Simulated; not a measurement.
System: CO on a slab of content Cu.

Structure:
```xyz
5
Lattice="2.5197 0.0000 0.0000 0.0000 2.5197 0.0000 0.0000 0.0000 24.1267" Properties=species:S:1:pos:R:3 pbc="T T T"
Cu    1.2598    1.2598    8.5001
Cu    0.0000    0.0000   10.2816
Cu    1.2598    1.2598   12.0633
Cu    0.0000    0.0000   13.8509
Cu    1.2598    1.2598   15.5750
```

One of the inputs:
```
crystal:
  lattice:
    - [2.5196845643, 0.0, 0.0]
    - [0.0, 2.5196845643, 0.0]
    - [0.0, 0.0, 27.2767441673]
  atoms:
    - { symbol: Cu, position: [0.5, 0.5, 0.3116207692] }
    - { symbol: Cu, position: [0.0, 0.0, 0.3769396369] }
    - { symbol: Cu, position: [0.5, 0.5, 0.4422923034] }
    - { symbol: Cu, position: [0.0, 0.0, 0.5077912933] }
    - { symbol: Cu, position: [0.5, 0.5, 0.5709999695] }
    - { symbol: C, position: [0.0, 0.5, 0.6340573487] }
    - { symbol: O, position: [0.0, 0.5, 0.6762178057] }
basis:
  ecutwfc: 420
kpoints:
  mp_grid: { grid: [11, 11, 1] }
hamiltonian:
  xc: pbesol
scf:
  occupations: { method: gaussian, width: 0.1 }
output:
  forces: true
  eigenvalues: true
relax:
  adjacent_minimum: "off"
  f_tol: 0.03
  max_steps: 70
  constraints: [{ sites: [0, 1] }]
efield:
  axis: 3
  dipole_correction: true
```

Method: adsorption at several starting sites on a slab cut from the named crystal, one adsorbate a surface cell, the lower planes held, the adsorption energy counts from the clean slab and the free, spin-polarised adsorbate, negative where bound, plane waves with PAW datasets, Γ-centred k mesh. Level: PBEsol, no spin polarisation.

crystal formula Cu; crystal space group number 225; Miller index h 1; Miller index k 0; Miller index l 0; top plane Cu; bottom plane Cu; planes 5; surface cell (1, 1); slab thickness as cut 7.13 Å; vacuum 17 Å; surface area 6.349 Å²; wave cutoff 420 eV; k mesh 11×11×1; occupations Gaussian; smearing width 0.1 eV; boundary dipole corrected; adsorbate CO.

Sites are named by a rule of distances and placed in fractions of the cell vectors a and b; the slab's top layers relax too; key: 1 = top site at (0.50, 0.50); 2 = bridge site at (0.00, 0.50); 3 = hollow over site at (0.00, 0.00).

What does the calculation give for the adsorption energy of each starting site?

Among these starts the lowest is no. 2, at −0.525 eV; the next, no. 1, is 0.068 eV higher.

| starting site | adsorption energy (eV) |
| --- | --- |
| no. 1 | −0.457 |
| no. 2 | −0.525 |
| no. 3 | −0.079 |

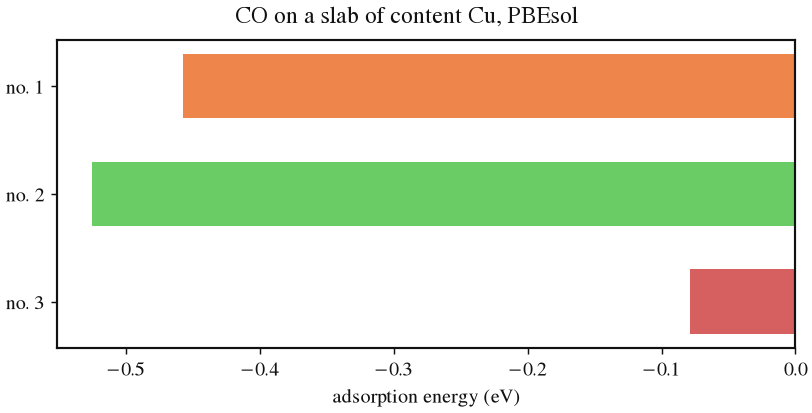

Keep in mind: no spin polarisation, a magnetic state may lie lower.

Cost: 4 timed runs behind this (PBEsol relaxation; inputs of 5 to 7 atoms) took 2.1 to 6.7 min of wall time each, on one thread of AMD EPYC 7R43 (Zen 3), where recorded. Some hosts were shared, and the program was a development build.
